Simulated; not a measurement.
# Run report: Cs$_{4}$Pb$_{4}$F$_{11}$ (charge +1), single-point calculation (part 2 of 2)

The same run, continued: Cs$_{4}$Pb$_{4}$F$_{11}$ (defect cell, 19 atoms in the cell, total charge +1); DFT PBEsol, scalar-relativistic, plane waves, PAW, no spin polarisation; cutoff 420 eV, 4×4×4 k-mesh, Gaussian smearing of 0.05 eV. The structure derives from an entry of the Crystallography Open Database. It belongs to a series of runs on one base structure; here: half-way along the straight path, unrelaxed.

Geometry of the input (Å; fractional positions):
```
-4.8142  4.8142  4.8142
4.8142  -4.8142  4.8142
4.8142  4.8142  -4.8142
Cs 0.5074  0.5000  0.4927
Cs 0.0074  -0.0000  0.5221
Cs 0.0074  0.5000  -0.0074
Cs 0.4779  -0.0000  -0.0074
Pb 0.0000  0.5027  0.5027
Pb 0.5000  0.0000  0.5000
Pb 0.4973  0.4973  0.0000
Pb 0.0027  0.0000  -0.0027
F  0.4854  0.7328  0.2473
F  0.4854  0.2381  0.7527
F  0.0146  0.7672  0.7527
F  0.2592  0.0000  0.2301
F  0.7354  0.5000  0.2646
F  0.7699  0.0000  0.7408
F  0.2354  0.5000  0.7646
F  0.2473  0.2328  -0.0146
F  0.8922  1.0000  0.1078
F  0.7527  0.2672  0.5146
F  0.2473  0.7619  0.5146
```

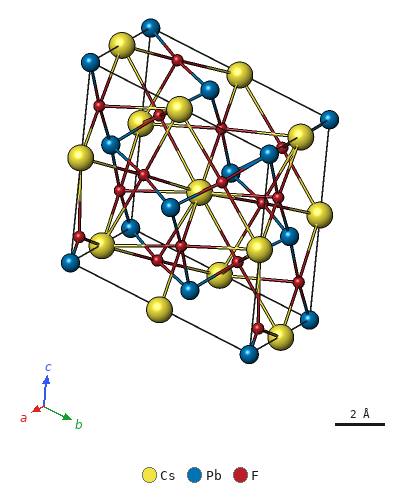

Fig. 1: The input geometry (ball-and-stick view of the cell of the calculation, seen slightly off an axis).

### What the program printed, continued
```
SCF iter   1: F=—  HF=-78179.535865 eV  |F-HF|=—  |Δ(HF+E_count)|=         —  Δρ=8.80e-3  dr2=4.80e-1  ethr=1.77e-3  ⟨swp⟩=8.3  Hψ=9796  notcnv=0  defer=71
preconditioner: auto → Resta (q_TF=auto, 2.318 Å⁻¹)  ε∞=3.1  [insulator: Δε(μ)=1.344 eV  Ē_g=15.453 eV  σ=0.050 eV  W_gap=1.00  n_scr=86 (ndim 8)  ℏωp=22.6 eV  f_vac=0.090  D(μ)=0.00/eV (n_scr^D=0)  ε∞_Penn≈3.1]
SCF iter   2: F=—  HF=-78179.403195 eV  |F-HF|=—  |Δ(HF+E_count)|=   1.33e-1  Δρ=3.73e-3  dr2=9.79e-2  ethr=2.86e-4  ⟨swp⟩=3.1  Hψ=3870  notcnv=0  defer=217
SCF iter   3: F=—  HF=-78179.384966 eV  |F-HF|=—  |Δ(HF+E_count)|=   1.82e-2  Δρ=2.37e-3  dr2=3.46e-2  ethr=5.83e-5  ⟨swp⟩=2.6  Hψ=3095  notcnv=0  defer=217
SCF iter   4: F=—  HF=-78179.380058 eV  |F-HF|=—  |Δ(HF+E_count)|=   4.91e-3  Δρ=8.85e-4  dr2=5.05e-3  ethr=2.06e-5  ⟨swp⟩=2.9  Hψ=3175  notcnv=0  defer=217
SCF iter   5: F=—  HF=-78179.380977 eV  |F-HF|=—  |Δ(HF+E_count)|=   9.20e-4  Δρ=3.75e-4  dr2=5.98e-4  ethr=3.01e-6  ⟨swp⟩=2.3  Hψ=3294  notcnv=0  defer=212
SCF iter   6: F=—  HF=-78179.381268 eV  |F-HF|=—  |Δ(HF+E_count)|=   2.91e-4  Δρ=2.70e-4  dr2=2.40e-4  ethr=3.56e-7  ⟨swp⟩=2.9  Hψ=3948  notcnv=0  defer=212
SCF iter   7: F=—  HF=-78179.381331 eV  |F-HF|=—  |Δ(HF+E_count)|=   6.27e-5  Δρ=8.08e-5  dr2=2.61e-5  ethr=1.43e-7  ⟨swp⟩=2.2  Hψ=3238  notcnv=0  defer=212
SCF iter   8: F=—  HF=-78179.381800 eV  |F-HF|=—  |Δ(HF+E_count)|=   4.69e-4  Δρ=4.07e-5  dr2=4.77e-6  ethr=1.55e-8  ⟨swp⟩=2.8  Hψ=3333  notcnv=0  defer=212
SCF iter   9: F=—  HF=-78179.381802 eV  |F-HF|=—  |Δ(HF+E_count)|=   2.15e-6  Δρ=8.66e-6  dr2=3.86e-7  ethr=2.84e-9  ⟨swp⟩=2.9  Hψ=3519  notcnv=0  defer=212
SCF iter  10: F=-78179.381802 eV  HF=-78179.381802 eV  |F-HF|=3.23e-8  |Δ(HF+E_count)|=   6.54e-7  Δρ=3.57e-6  dr2=5.10e-8  ethr=5.95e-11  ⟨swp⟩=22.2  Hψ=19722  notcnv=0
SCF 1 converged in 10 iterations: F = -78179.381802 eV  dr2 = 5.10e-8
  greatest PAW one-centre occupation: 0.989 electrons in one spin orbital (limit 2), on the Pb atom at site 7 (counted from 0), in its partial waves of l = 2
SCF converged after 10 iterations
Free energy (F): -78179.381802 eV
Harris-Foulkes:  -78179.381802 eV  (|F-HF|=3.23e-8)
Internal energy: -78179.381802 eV  (E = F + TS)
E sigma→0 (E₀):  -78179.381802 eV
Fermi energy:    6.497420 eV
--- Per-component energies (eV) ---
  E_band       = -911.281483
  E_kinetic    = 3991.873402
  E_local      = -14629.235776  (includes V_loc(G=0)·N_el)
  E_nonlocal   = 2351.784018
  E_hartree    = 5830.761792
  E_xc         = -2430.219774
  E_vxc        = -2147.698636  (∫ρ·V_xc dr)
  E_paw        = -63080.315064  (= ΣΔE_a)
  E_vpaw       = -2139.552343  (= ΣTr[D̂ρ^β])
  E_aug_tail   = 0.022462  (compensation charges beyond the density's cutoff)
  E_ewald      = -10215.344839
  E_core_change = 1.291976  (= ΣΔE_core)
  E_smearing   = -0.000000  (= −TS)
  E_closure    = 0.000000  (closes the sum)
  E_deformation_potential = 12.170203  (in the stress; not in F)
  Σ components = -78179.381802   (vs F -78179.381802, Δ=0.00e0)
--- Forces (eV/Å), atoms counted from 1 ---
  atom   1  Cs    -0.13977581     0.00000000     0.13977581
  atom   2  Cs     0.12457538     0.16637532    -0.12457538
  atom   3  Cs    -0.13977581     0.00000000     0.13977581
  atom   4  Cs     0.12457538    -0.16637532    -0.12457538
  atom   5  Pb     0.58562988    -0.00000000    -0.04434668
  atom   6  Pb    -0.01917923     0.00000000     0.01917923
  atom   7  Pb     0.04434668     0.00000000    -0.58562988
  atom   8  Pb   -29.48730112     0.00000000    29.48730112
  atom   9  F     -0.11642928     0.00000000    -0.13850558
  atom  10  F      0.05867773    -0.00000000     0.07274820
  atom  11  F     -2.09581710     0.00000000    -0.54586618
  atom  12  F      0.18771214     0.43772296    -0.18771214
  atom  13  F     -0.00687438     0.00000000     0.00687438
  atom  14  F      0.18771214    -0.43772296    -0.18771214
  atom  15  F     -0.00687438     0.00000000     0.00687438
  atom  16  F      0.54586618     0.00000000     2.09581710
  atom  17  F     30.08714890     0.00000000   -30.08714890
  atom  18  F      0.13850558     0.00000000     0.11642928
  atom  19  F     -0.07274820     0.00000000    -0.05867773
  max |Σ_I F_I| component: 2.53e-5 eV/Å
--- Stress (GPa, compression-positive) ---
       12.137418       0.000000     -11.413425
        0.000000       0.893550       0.000000
      -11.413425       0.000000      12.137418
  P = ⅓ Tr σ = 8.3895 GPa (83.895 kbar)
--- Band table (eV; the first three rows and the last of 18) ---
  k-point 0: bands = ["-23.4398", "-17.0754", "-16.9688", "-16.9417", "-16.9331", "-16.8710", "-16.8197", "-16.7574", "-16.7507", "-16.6847", "-16.5988", "-15.6843", "-15.6711", "-15.2221", "-15.2070", "-11.3740", "-11.2713", "-10.9668", "-10.9484", "-10.9475", "-10.9279", "-10.9254", "-10.8878", "-10.8849", "-10.8811", "-10.8698", "-10.7180", "-10.5661", "-10.5395", "-10.4497", "-10.4468", "-10.4418", "-10.4345", "-10.3436", "-10.2399", "-3.6651", "-3.1153", "-2.8517", "-2.7554", "-2.6329", "-2.5900", "-2.5718", "-2.5692", "-2.4803", "-2.2301", "-2.2131", "-2.1963", "-2.1225", "-2.0809", "-2.0062", "-1.4149", "-1.3673", "-1.1679", "0.1013", "0.2606", "0.2619", "0.3740", "0.6315", "1.0216", "1.3389", "1.3420", "1.4188", "1.6099", "1.6454", "1.6859", "1.7083", "1.7096", "1.7194", "1.7399", "1.7791", "1.7878", "1.8368", "1.8557", "1.8618", "1.9492", "1.9688", "2.0071", "2.0148", "2.0802", "2.0812", "2.1068", "3.7531", "4.1822", "5.7392", "7.7526", "7.8431", "8.6668", "8.8911", "8.9384", "9.2983", "9.6282", "9.8653", "10.1373", "10.1928", "10.5675", "10.7559", "10.9121", "11.0222", "11.1062", "11.1197", "11.2485", "11.4276", "11.6051"]
  k-point 1: bands = ["-23.4398", "-17.0580", "-16.9747", "-16.9553", "-16.9294", "-16.8652", "-16.8151", "-16.7670", "-16.7542", "-16.6749", "-16.6108", "-15.6819", "-15.6725", "-15.2205", "-15.2081", "-11.3747", "-11.2718", "-10.9533", "-10.9489", "-10.9387", "-10.9284", "-10.9221", "-10.8882", "-10.8830", "-10.8808", "-10.8552", "-10.7434", "-10.5596", "-10.5397", "-10.4496", "-10.4471", "-10.4439", "-10.4128", "-10.3518", "-10.2711", "-3.6625", "-3.0733", "-2.9180", "-2.7051", "-2.6175", "-2.5821", "-2.5552", "-2.5345", "-2.5019", "-2.2764", "-2.2074", "-2.1691", "-2.1087", "-2.0912", "-2.0461", "-1.6470", "-1.4253", "-1.1640", "0.1066", "0.2447", "0.3891", "0.7073", "0.9453", "1.0054", "1.3646", "1.4032", "1.4597", "1.4698", "1.6133", "1.6394", "1.6565", "1.6944", "1.7171", "1.7524", "1.7676", "1.7717", "1.8107", "1.8575", "1.8717", "1.9224", "1.9645", "1.9871", "2.0352", "2.0646", "2.0823", "2.1564", "3.4396", "4.0115", "5.5683", "7.6272", "7.9510", "8.7117", "8.8009", "9.0736", "9.2437", "9.4768", "9.7638", "10.1069", "10.2434", "10.5333", "10.7208", "10.8709", "10.9381", "11.0770", "11.3401", "11.4942", "11.5308", "11.7482"]
  k-point 2: bands = ["-23.4398", "-17.0253", "-17.0029", "-16.9592", "-16.9285", "-16.8588", "-16.8050", "-16.7846", "-16.7557", "-16.6593", "-16.6287", "-15.6768", "-15.6765", "-15.2187", "-15.2094", "-11.3754", "-11.2722", "-10.9502", "-10.9499", "-10.9296", "-10.9294", "-10.9033", "-10.8912", "-10.8828", "-10.8776", "-10.8188", "-10.7935", "-10.5535", "-10.5398", "-10.4495", "-10.4474", "-10.4444", "-10.3782", "-10.3516", "-10.3255", "-3.6636", "-3.0558", "-2.9099", "-2.6557", "-2.6077", "-2.5863", "-2.5410", "-2.5182", "-2.4770", "-2.3145", "-2.2511", "-2.1554", "-2.1134", "-2.0987", "-2.0859", "-1.8373", "-1.4437", "-1.1806", "0.1000", "0.2304", "0.8077", "0.9216", "1.0207", "1.1148", "1.2643", "1.3952", "1.4256", "1.4879", "1.5173", "1.5930", "1.6185", "1.6625", "1.7021", "1.7310", "1.7845", "1.8033", "1.8444", "1.8628", "1.8682", "1.9053", "1.9346", "1.9960", "2.0321", "2.0578", "2.0763", "2.5118", "2.8234", "3.8578", "5.4143", "7.4944", "8.0982", "8.5501", "8.8101", "9.1537", "9.3607", "9.4635", "9.6522", "9.9626", "10.2658", "10.5538", "10.7089", "10.8690", "11.0428", "11.2557", "11.4555", "11.6298", "11.7671", "11.8099"]
  k-point 17: bands = ["-23.4398", "-17.0472", "-16.9950", "-16.9386", "-16.9289", "-16.8764", "-16.8149", "-16.7601", "-16.7587", "-16.6810", "-16.6058", "-15.6788", "-15.6725", "-15.2141", "-15.2127", "-11.3732", "-11.2731", "-10.9751", "-10.9492", "-10.9483", "-10.9289", "-10.9270", "-10.8858", "-10.8821", "-10.8817", "-10.8553", "-10.7317", "-10.5688", "-10.5405", "-10.4508", "-10.4476", "-10.4439", "-10.4426", "-10.3334", "-10.2314", "-3.8285", "-3.2527", "-2.7570", "-2.6620", "-2.6297", "-2.6139", "-2.4977", "-2.4588", "-2.3258", "-2.2533", "-2.1757", "-2.1362", "-2.0902", "-2.0129", "-1.8216", "-1.5953", "-1.3572", "-1.3389", "0.0447", "0.1206", "0.2052", "0.2157", "0.6057", "0.9353", "1.3922", "1.4267", "1.5215", "1.6201", "1.6415", "1.6673", "1.6721", "1.7554", "1.7574", "1.7750", "1.7868", "1.8198", "1.8253", "1.8389", "1.8434", "1.8812", "1.9117", "1.9249", "2.0267", "2.1089", "2.1333", "2.8343", "3.0497", "4.2201", "5.9098", "7.0850", "7.5577", "7.9321", "8.1628", "8.2807", "8.5196", "9.2076", "9.9963", "10.4898", "10.5474", "10.7473", "10.7756", "10.7952", "10.8513", "11.3493", "12.2900", "12.3844", "12.5014", "12.5581"]
```

### Key numbers

```tsv
quantity	value
outcome	converged
electrons treated	168
free energy	−78179.3818 eV
Fermi energy	6.497 eV
gap on the k-point mesh	1.18 eV
pressure	8.39 GPa
largest force (length of the vector)	42.550 eV/Å
hardware	4 threads of Intel Xeon @ 2.70GHz, 189 GiB of memory available, shared host
wall time	41 s (CPU time 2.5 min)
peak memory	1.6 GiB
```

Warnings of the run: the structure was made exactly symmetric. Spin–orbit coupling is left out, which matters for Pb.
